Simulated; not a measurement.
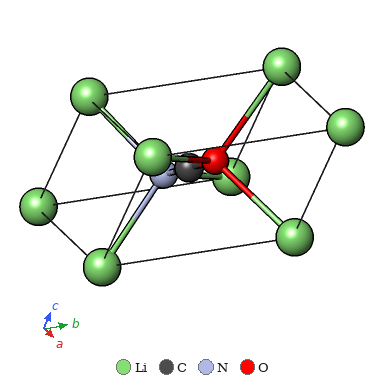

System: LiCNO, space group R3m (No. 160). The picture shows the cell.

The given structure:
```xyz
4
Lattice="1.6177 0.9340 4.7492 -1.6177 0.9340 4.7492 0.0000 -1.8680 4.7492" Properties=species:S:1:pos:R:3 pbc="T T T"
Li    0.0000    0.0000    0.0938
C     0.0000    0.0000    7.0826
N     0.0000    0.0000    5.8995
O     0.0000    0.0000    8.2955
```

Method: Born effective charges by linear response at the zone centre, in units of the proton charge, Cartesian axes of the given cell; DFT, PBE, plane waves, PAW. Level: PBE, no spin polarisation.

periodic directions 3; potentials PAW; wave cutoff 420 eV; k mesh 8×8×8.

Describe the result: the mean Born effective charge of each atom. The cases: Li; C; N; O.

The largest in size is that of Li, 1.24 e, and the charges add up to 0.00 e. C is the most anisotropic: its diagonal components run from 0.23 to 2.61 e.

```json
{"atom": "Li", "mean Born effective charge (e)": "1.24", "Born charge xx (e)": "1.091", "Born charge zz (e)": "1.551"}
{"atom": "C", "mean Born effective charge (e)": "1.03", "Born charge xx (e)": "0.232", "Born charge zz (e)": "2.614"}
{"atom": "N", "mean Born effective charge (e)": "-1.15", "Born charge xx (e)": "-0.831", "Born charge zz (e)": "-1.798"}
{"atom": "O", "mean Born effective charge (e)": "-1.12", "Born charge xx (e)": "-0.492", "Born charge zz (e)": "-2.367"}
```

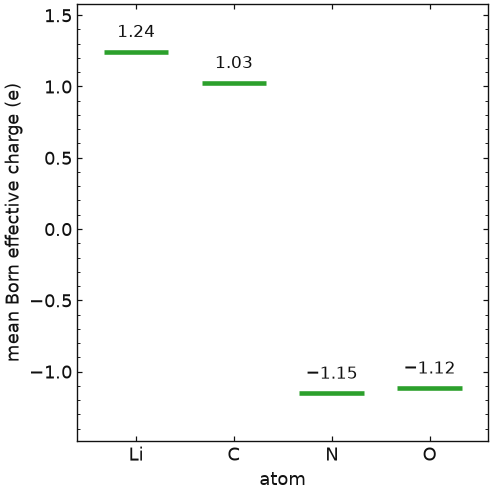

Run time: the run behind this (4 atoms in its input) needed 46 s of wall time on 2 threads of Arm Neoverse N1, with a peak memory of 0.57 GiB. The command was `dft run input.yaml --threads 2 --pin off --max-ram 2211MiB --backend cpu --events-out ev --progress --plain --runs-dir out`. The host was shared, and the program was a development build.
